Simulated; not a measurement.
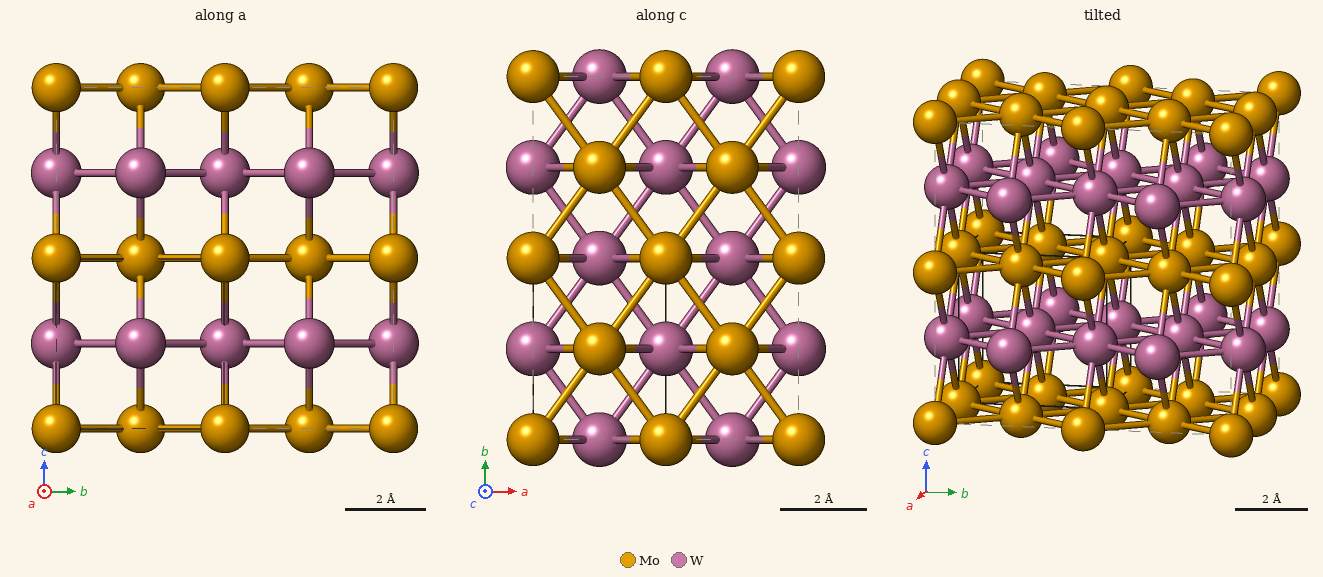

This ball-and-stick model is shown along the a axis, along the c axis and slightly off an axis. Solid lines give the conventional unit cell, repeated here 2×2×2 times.

Formula: MoW. The symmetry is that of Cmmm (No. 65), on a base-centred orthorhombic lattice. Atoms per cell: 4 (2 Mo, 2 W). Counting contacts within bonding distance, the coordination numbers are Mo 8 and W 8. Some metal-metal contacts may not be counted.

The structure was taken from a structure listed in the Materials Project. The cell was then strained or its atoms displaced on purpose. It was the input of a calculation with the program.

At this level of theory the cell isn't at rest (compressed, at 31 GPa), so its distances can differ from those at equilibrium, the more so the softer the solid.

Cost: the PBEsol single point behind this (2 atoms in its input) took 12 s on one thread (processor not recorded). The program was a development build.
